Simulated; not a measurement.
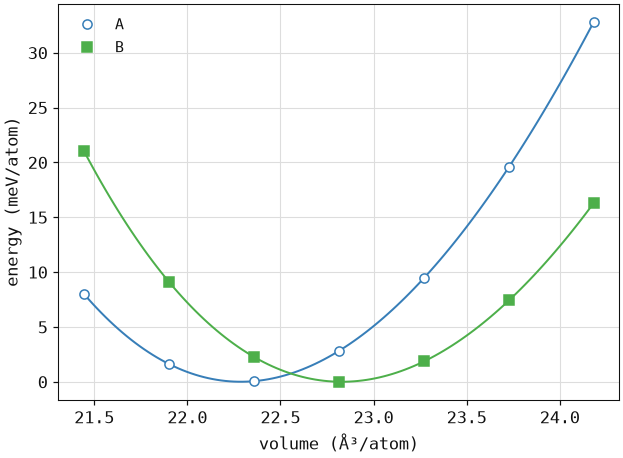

The figure compares two calculations of the energy against volume, each curve from its own zero. The first is for AlAs, space group P6_3mc (No. 186).

The cell holds 4 atoms.

How it was computed, with an electronic-structure code: all-electron LAPW DFT, no spin polarisation; energies at scaled volumes of the given cell, shape and fractions fixed, counted from the fit's minimum, third-order Birch-Murnaghan fit. Level: PBEsol.

```json
{"setting": "k mesh", "value": "8×8×4"}
{"setting": "occupations", "value": "Fermi–Dirac"}
{"setting": "smearing width", "value": "0.05 eV"}
{"setting": "potentials", "value": "all electron LAPW, scalar relativistic"}
{"setting": "program settings", "value": "basis error eV/atom 0.002"}
```

In the second, the level changes from PBEsol to LDA.

### Which of A and B is the second calculation, and what did the change do?

A. The equilibrium volume falls from 22.83 to 22.29 Å³/atom (−2.4 %) and the bulk modulus rises from 72.0 to 75.3 GPa (+4.6 %).

For both, limits of the calculation: the atomic fractions, and in a volume scan the shape, are frozen while scaling, which makes layered, chain and framework solids too stiff.

V0 and the bulk modulus come from third-order Birch–Murnaghan fits.

Wall-clock times with 4 atoms in the input: PBEsol equation of state, 4.4 min; LDA equation of state, 4.5 min. They ran on 2 threads of Intel Xeon at 2.5 GHz (Skylake/Cascade Lake). The times give a sense of scale, and aren't a controlled comparison. The hosts were shared, and the program was a development build.
